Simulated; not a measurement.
## Run report: Ge, band-structure calculation

The run: band-structure calculation of Ge (R-3m, 2 atoms in the cell). Method and program: DFT, PBEsol, all-electron LAPW, scalar-relativistic, no spin polarisation.

The structure derives from an entry of the Crystallography Open Database. It belongs to a series of runs on one base structure; here: equal xy, yz and zx shear strains of +1 %. Figures and captions count atoms from 1; the log counts them from 0 in places.

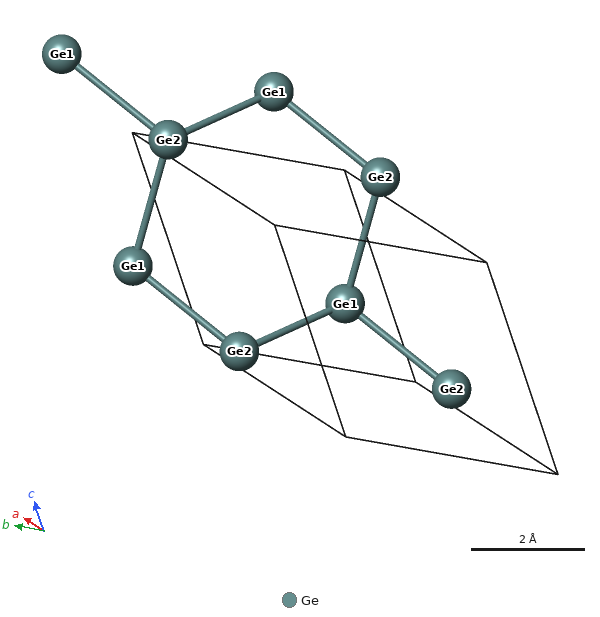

Fig. 1: The structure as given in the input (ball-and-stick view of the reduced cell, repeated 1 × 2 × 2, seen at an oblique angle; atoms are numbered from 1 in the order of the input). Near neighbours in the crystal (not all of them lie inside the picture): Ge has 4 Ge at 2.44 to 2.47 Å.

**Summary**

```json
{"quantity": "outcome", "value": "converged"}
{"quantity": "space group (tolerance 0.01 Å)", "value": "R-3m (166)"}
{"quantity": "electrons in bands (core shells apart)", "value": "44"}
{"quantity": "free energy", "value": "−114149.6730 eV"}
{"quantity": "Fermi energy", "value": "9.871 eV"}
{"quantity": "pressure", "value": "0.70 GPa"}
{"quantity": "largest force (length of the vector)", "value": "0.143 eV/Å"}
{"quantity": "hardware", "value": "1 thread of Arm Neoverse V1, 24 GiB of memory available, shared host"}
{"quantity": "wall time", "value": "52 s"}
{"quantity": "peak memory", "value": "0.63 GiB"}
```

**Input file**
```yaml
crystal:
  lattice:
    - [0.0282877, 2.84291385, 2.84291385]
    - [2.84291385, 0.0282877, 2.84291385]
    - [2.84291385, 2.84291385, 0.0282877]
  atoms:
    - { symbol: Ge, position: [0.5, 0.5, 0.5] }
    - { symbol: Ge, position: [0.75, 0.75, 0.75] }
kpoints:
  mp_grid: { grid: [11, 11, 11] }
  band_path:
    path:
      - [0.0, 0.0, 0.0]
      - [0.5, 0.5, 0.5]
      - [0.247543133, 0.5, 0.752456867]
      - [-0.247543133, 0.247543133, 0.5]
      - [0.0, 0.0, 0.5]
      - [0.0, 0.0, 0.0]
      - [-0.3737715665, 0.0, 0.3737715665]
      - [0.0, 0.3737715665, 0.6262284335]
      - [0.0, 0.5, 0.5]
    npoints: 5
scf:
  occupations: { method: fermi_dirac, width: 0.05 }
hamiltonian:
  xc: pbesol
  pseudopotentials: { kind: all_electron, lapw: { basis_error: 0.0005 } }
output:
  forces: true
  stress: true
  eigenvalues: true
```

Launched with:
```bash
dft run input.yaml --threads 1 --pin off --max-ram 3072MiB --backend cpu --events-out ev --progress --plain --runs-dir out
```

**Log**
```
LAPW: plane waves up to 9.514 Å⁻¹, error target 5.0e-4 eV per atom; small_component_spin mean_spin; Ge in spheres of 1.221 Å, 22 of its electrons in bands, Dirac shells [] (how accurate: hamiltonian.pseudopotentials.lapw.basis_error, Limitations)
Engine: dft, aarch64-unknown-linux-gnu
Pseudopotentials: kind: all_electron
Pseudopotential: Ge, LAPW, valence charge 22, lapw/all_electron/scalar/gaussian/Ge, Koelling and Harmon's equation, gaussian nucleus
Functional definition: PBEsol
  exchange = pbesol_x
  correlation = pbesol_c
Crystal: 2 atoms, lattice volume = 45.268 Å³
Basis set: ecut = 344.8309741709812 eV, 645 PW (Γ), exchange–correlation at level 2
Bands: 27, of which v1, the nominal top of the filled ones, is band 22 counted from 1 (21 counted from 0)
Symmetry: 12 space group operations
Space group: R-3m (ITA 166), of the structure as read, at distance tolerance 3.6e-5 Å
k-points: 146 of 1331
Non-local potential: Ge, projectors of the file, none
Initial density: superposition of atomic densities (chi_scale 0.1, normalization cell)
Initial wavefunctions: plane waves of lowest kinetic energy (no species holds an atomic orbital)
Functional: x = pbesol(κ = 0.804, μ = 0.12345679012345678), c = pbesol(β = 0.046)
iter 1 solved again at ethr=9.28e-4 eV; its pass at ethr=1.00e-1 eV (dr2=4.08e-1 eV) is discarded
SCF iter   1: F=—  HF=-114149.789580 eV  |F-HF|=—  |Δ(HF+E_count)|=         —  Δρ=2.88e-2  dr2=4.10e-1  ethr=9.28e-4  ⟨swp⟩=2.1  Hψ=24265  notcnv=0
preconditioner: auto → none  [insulator: Δε(μ)=0.203 eV  Ē_g=24.223 eV  σ=0.050 eV  W_gap=0.63  n_scr=14 (ndim 8)  ℏωp=29.2 eV  f_vac=0.089  D(μ)=0.03/eV (n_scr^D=0)  ε∞_Penn≈2.5]
SCF iter   2: F=—  HF=-114149.689937 eV  |F-HF|=—  |Δ(HF+E_count)|=   9.96e-2  Δρ=1.26e-2  dr2=7.28e-2  ethr=9.28e-4  ⟨swp⟩=2.0  Hψ=11680  notcnv=0
iter 3 solved again at ethr=6.97e-7 eV; its pass at ethr=1.65e-4 eV (dr2=3.07e-4 eV) is discarded
SCF iter   3: F=—  HF=-114149.677021 eV  |F-HF|=—  |Δ(HF+E_count)|=   1.29e-2  Δρ=1.16e-3  dr2=3.09e-4  ethr=6.97e-7  ⟨swp⟩=2.8  Hψ=19983  notcnv=0
SCF iter   4: F=—  HF=-114149.673018 eV  |F-HF|=—  |Δ(HF+E_count)|=         —  Δρ=4.34e-4  dr2=4.60e-5  ethr=6.97e-7  ⟨swp⟩=3.0  Hψ=11778  notcnv=0
the basis was enlarged: its passes take 290.5 KiB over the memory plan, 1 of 1 planned eigensolver slots
SCF iter   5: F=—  HF=-114149.673034 eV  |F-HF|=—  |Δ(HF+E_count)|=   1.61e-5  Δρ=6.26e-5  dr2=1.17e-6  ethr=1.04e-7  ⟨swp⟩=3.0  Hψ=11250  notcnv=0
SCF iter   6: F=-114149.673036 eV  HF=-114149.673036 eV  |F-HF|=9.23e-9  |Δ(HF+E_count)|=   1.74e-6  Δρ=9.38e-6  dr2=4.27e-8  ethr=2.67e-9  ⟨swp⟩=3.0  Hψ=11538  notcnv=0
SCF 1 converged in 6 iterations: F = -114149.673036 eV  dr2 = 4.27e-8
NSCF: frozen V_eff on 41 k-points
SCF converged after 6 iterations
Free energy (F): -114149.673036 eV
Harris-Foulkes:  -114149.673036 eV  (|F-HF|=9.23e-9)
Internal energy: -114149.672436 eV  (E = F + TS)
E sigma→0 (E₀):  -114149.672736 eV
Entropy (-TS):   -0.000599 eV (-0.300 meV/atom)
Fermi energy:    9.870577 eV
--- Per-component energies (eV) ---
  E_band       = -2087.245352
  E_kinetic    = 116531.885831
  E_xc         = -4256.204511
  E_electrostatic = -226425.353756  (all electrons and nuclei)
  E_smearing   = -0.000599  (= −TS)
  E_closure    = 0.000000  (closes the sum)
  E_atoms      = -114139.838039  (free atoms, spherical and without spin; not in F)
  Σ components = -114149.673036   (vs F -114149.673036, Δ=0.00e0)
  Basis errors (estimates in eV, not in F): energy 2.1e-4 per atom: plane waves 2.0e-4 (1.2e-4 summed), levels above the bands 8.8e-70, relativity 3.8e-9, radial functions 1.4e-5, core shells 4.0e-11; eigenvalues (radial functions only) 1.8e-7; not estimated: angular momenta, meshes, grids; target (lapw.basis_error) 5.0e-4; muffin-tin radii Ge 1.221 Å
--- Forces (eV/Å), atoms counted from 1 ---
  atom   1  Ge     0.08233725     0.08233725     0.08233725
  atom   2  Ge    -0.08233725    -0.08233725    -0.08233725
  max |Σ_I F_I| component: 1.39e-17 eV/Å
--- Stress (GPa, compression-positive) ---
        0.695469      -0.813444      -0.813444
       -0.813444       0.695469      -0.813444
       -0.813444      -0.813444       0.695469
  P = ⅓ Tr σ = 0.6955 GPa (6.955 kbar)
--- Band table (eV; the first three rows and the last of 146) ---
  k-point 0: bands = ["-153.5430", "-153.5406", "-100.8566", "-100.8541", "-100.8541", "-100.8487", "-100.8448", "-100.8448", "-14.9623", "-14.9623", "-14.9462", "-14.9208", "-14.9208", "-14.7189", "-14.7033", "-14.7033", "-14.6956", "-14.6956", "-2.9403", "9.8370", "9.8374", "9.8653", "9.8653", "12.2468", "12.4614", "12.4614", "16.0871"]
  k-point 1: bands = ["-153.5429", "-153.5406", "-100.8566", "-100.8541", "-100.8541", "-100.8487", "-100.8449", "-100.8448", "-14.9668", "-14.9621", "-14.9512", "-14.9142", "-14.9130", "-14.7236", "-14.7137", "-14.7064", "-14.6903", "-14.6864", "-2.8381", "8.1715", "9.6385", "9.6646", "10.7927", "12.5426", "12.7270", "12.8955", "16.6520"]
  k-point 2: bands = ["-153.5428", "-153.5407", "-100.8567", "-100.8543", "-100.8540", "-100.8484", "-100.8452", "-100.8447", "-14.9746", "-14.9654", "-14.9531", "-14.9008", "-14.8997", "-14.7323", "-14.7266", "-14.7117", "-14.6830", "-14.6767", "-2.5358", "6.3969", "9.2372", "9.2576", "10.6917", "13.0585", "13.2476", "14.2485", "17.6529"]
  k-point 145: bands = ["-153.5424", "-153.5411", "-100.8559", "-100.8546", "-100.8540", "-100.8500", "-100.8444", "-100.8443", "-14.9912", "-14.9876", "-14.9238", "-14.8788", "-14.8759", "-14.7481", "-14.7456", "-14.7390", "-14.6625", "-14.6595", "-0.8579", "2.3106", "7.6005", "8.3809", "10.9485", "13.4751", "13.9317", "17.2899", "19.4179"]
```

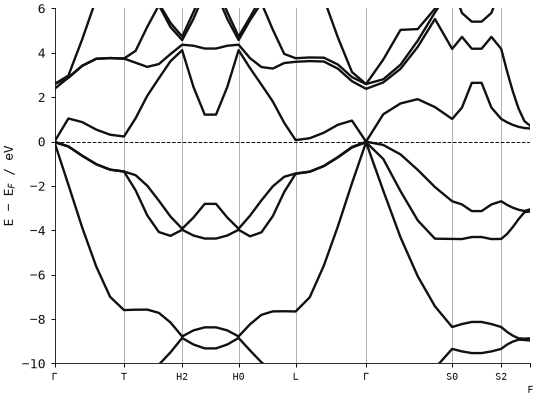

Fig. 2: Band structure along Γ–T–H2–H0–L–Γ–S0–S2–F, with energies from the Fermi level.

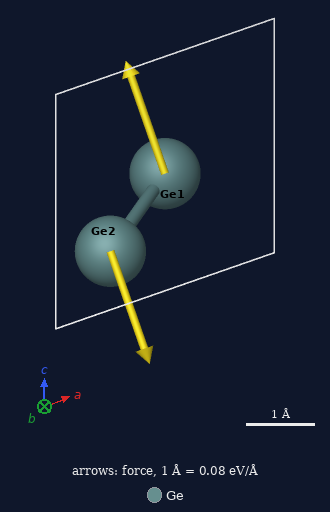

Fig. 3: Forces on the atoms as yellow arrows (ball-and-stick view of the reduced cell, along the b axis; atoms are numbered from 1 in the order of the input). The largest act on Ge1, Ge2 (0.14 eV/Å). The geometry is not a stationary point of this energy.
